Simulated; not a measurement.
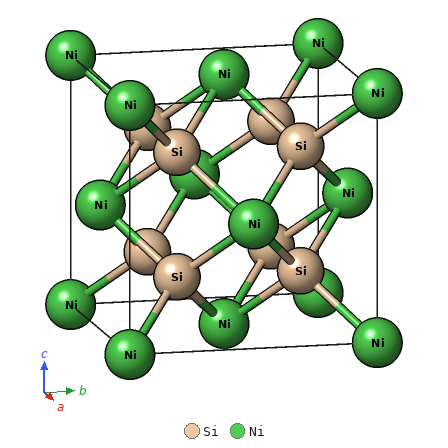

System: Si₂Ni, space group Fm-3m (No. 225). The picture shows the conventional cell.

The given structure:
```cif
data_structure
_symmetry_space_group_name_H-M 'P 1'
_symmetry_Int_Tables_number 1
_cell_length_a 3.8226
_cell_length_b 3.8226
_cell_length_c 3.8226
_cell_angle_alpha 60.000
_cell_angle_beta 60.000
_cell_angle_gamma 60.000
_cell_volume 39.50
loop_
_atom_site_label
_atom_site_type_symbol
_atom_site_fract_x
_atom_site_fract_y
_atom_site_fract_z
_atom_site_occupancy
Si1 Si 0.25000 0.25000 0.25000 1
Si2 Si 0.75000 0.75000 0.75000 1
Ni1 Ni 0.00000 0.00000 0.00000 1
```

Method: volume and cell lengths of one structure relaxed by several density functionals; plane waves with PAW datasets, Γ-centred k mesh. All runs: no spin polarisation.

occupations Gaussian; smearing width 0.1 eV.

The space group named is that of the starting cell.

Predict the volume by functional. The cases: PBE+D3(BJ); PBE; LDA.

LDA gives 12.775 Å³/atom, PBE+D3(BJ) 12.989 Å³/atom and PBE 13.467 Å³/atom.

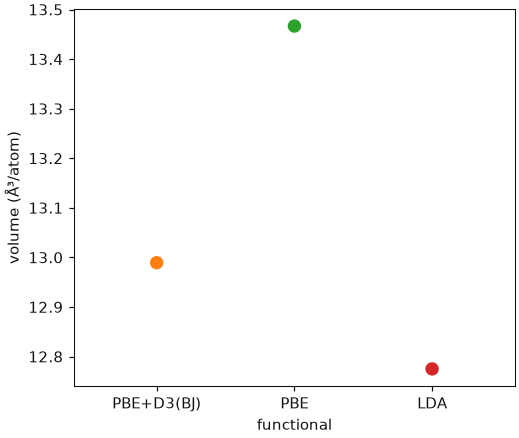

Note: no spin polarisation, a magnetic state may lie lower.

Wall times with 3 atoms in the input, where recorded: LDA cell relaxation, 11 s on one thread of Intel Xeon 6975P-C (Granite Rapids); PBE+D3(BJ) cell relaxation, 11 s on one thread of Intel Xeon 6975P-C (Granite Rapids); PBE cell relaxation, 19 s on one thread of Arm Neoverse V2. This isn't a like-for-like benchmark. The hosts were shared with other jobs. The program was a development build.
